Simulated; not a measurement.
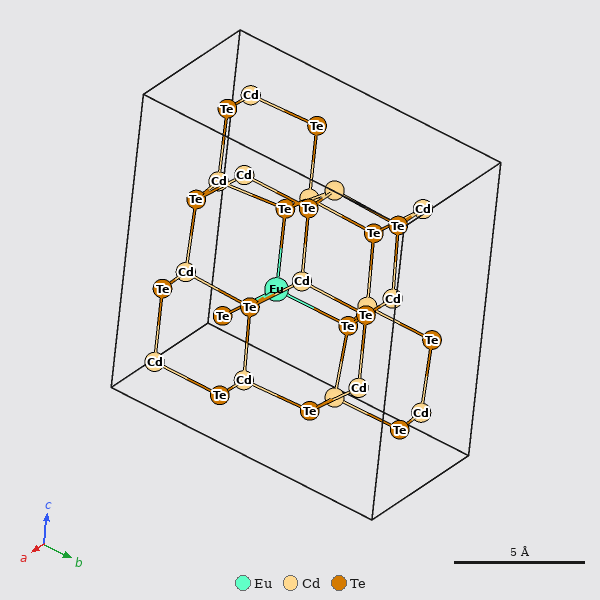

Drawn in the ball-and-stick manner and seen slightly off an axis. The parallelepiped is the supercell. The host is CdTe, in a cell of 32 sites, and the cell carries a charge of +1.

Q: Identify the point defect.

A: Europium on a cadmium site (a substitutional impurity). It is bonded to four Te in a tetrahedral arrangement at about 3.2 Å.

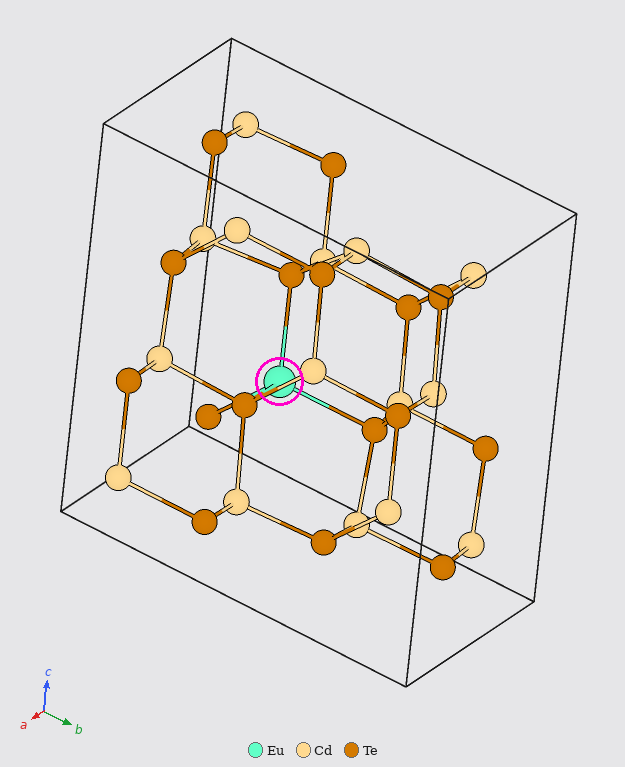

The same cell with a ring at the defect's site.

The atoms were relaxed in the host's cell with DFT PBE+U, scalar-relativistic, plane waves, PAW.

Cost: the PBE+U relaxation behind this (32 atoms in its input) took 1.9 min (wall time) on 8 threads of Arm Neoverse V2, with a peak memory of 7.1 GiB. The machine was shared, and the program was a development build.
